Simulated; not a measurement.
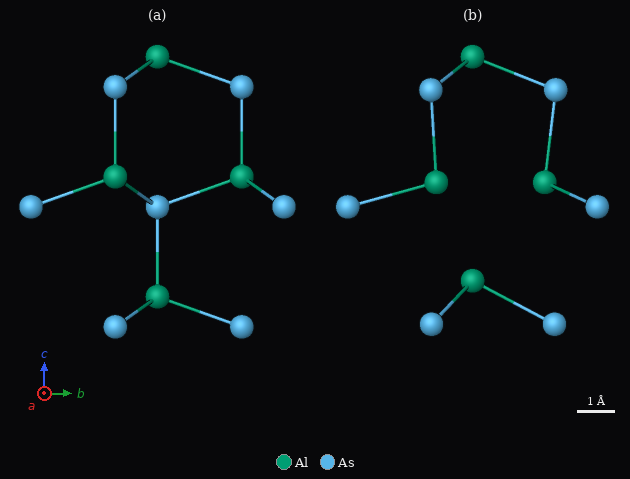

Left: perfect AlAs. Right: the same region with one point defect, after relaxing the atoms in a supercell of 36 sites. The picture is a ball-and-stick view of the atoms within 4.6 Å of one point, in a slice 5.0 Å thick across the line of sight, seen along the a axis.

Level of theory: DFT PBE, scalar-relativistic, plane waves, PAW. (plane-wave cutoff 420 eV; k-point mesh 2 × 2 × 2; occupations gaussian; smearing width 0.01 eV; mesh shifted by (0.5, 0.5, 0.5); no spin polarisation) The cell is small and the k-mesh coarse, so the numbers are rough. A uniform background neutralises the charged cell. The axes drawn are those of the host's conventional cell.

Q: What kind of defect was made?

A: An arsenic atom is taken out (a vacancy).

The charge state of the cell is −1.

Q: How does the lattice respond?

A: Around the empty As site the host had 4 Al at 2.48 to 2.49 Å; after relaxation the nearest atoms are 4 Al at 2.05 to 2.11 Å. Of the host's atoms, an aluminium atom moves furthest from its site, by 0.46 Å.

Wall times, where recorded: PBE single point (36 atoms), 5.8 s on 4 threads of Intel Xeon 6975P-C (Granite Rapids); PBE relaxation (35 atoms), 1.7 min on 4 threads of Arm Neoverse V2. The times give a sense of scale, and aren't a controlled comparison. The machines were shared with other jobs. The program was a development build.
